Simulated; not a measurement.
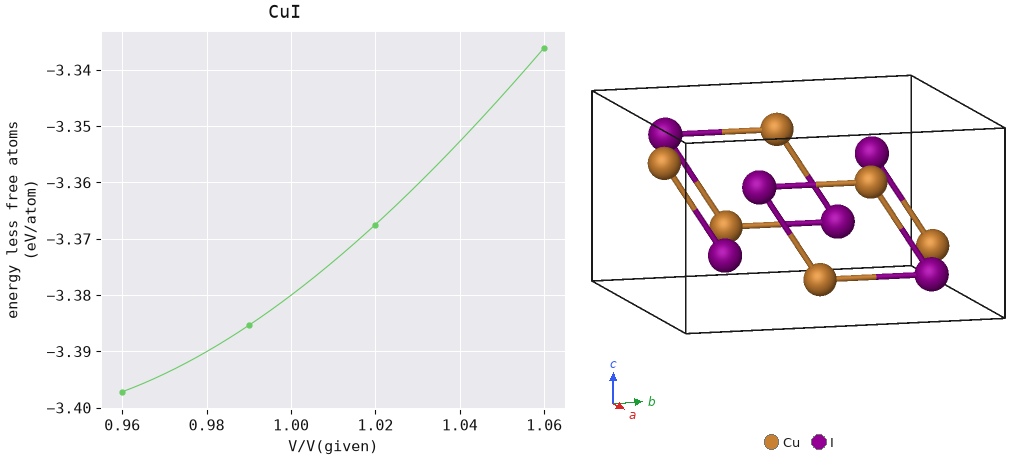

Method: periodic Kohn-Sham DFT of a crystal at fixed atoms, scaled to the stated factor times the given cell, energy less spherical unpolarised free atoms. Level: LDA.

method all-electron LAPW; relativity scalar; k mesh 5×5×6; occupations Fermi–Dirac; smearing width 0.02 eV; basis error target 0.5 (meV/atom); nucleus Gaussian.

Cell as given: a = 5.264 Å, b = 5.264 Å, c = 4.307 Å, α = 90.00°, β = 90.00°, γ = 89.66°; 4 atoms.

Figure. Energy less free atoms against V/V(given) for CuI, space group Cmcm (No. 63). The conventional cell is drawn beside the plot.

V(given) is 29.84 Å³/atom.

The energy less free atoms rises from −3.3972 eV/atom at V/V(given) 0.96 to −3.3361 eV/atom at 1.06.

Caveats: no spin-orbit coupling on heavy atoms; the volumes run don't bracket the minimum of the energy, so any equilibrium value is extrapolated; shape and atomic fractions are frozen while scaling, which makes layered, chain and framework solids too stiff.

Time and hardware: 4 timed runs behind this (inputs of 4 atoms) took 2 to 2.2 min of wall time each, on one thread of Arm Neoverse V2. Launch command: `dft run input.yaml --threads 1 --pin off --max-ram 6144MiB --backend cpu --events-out ev --progress --plain --runs-dir out`. The hosts were shared, and the program was a development build.
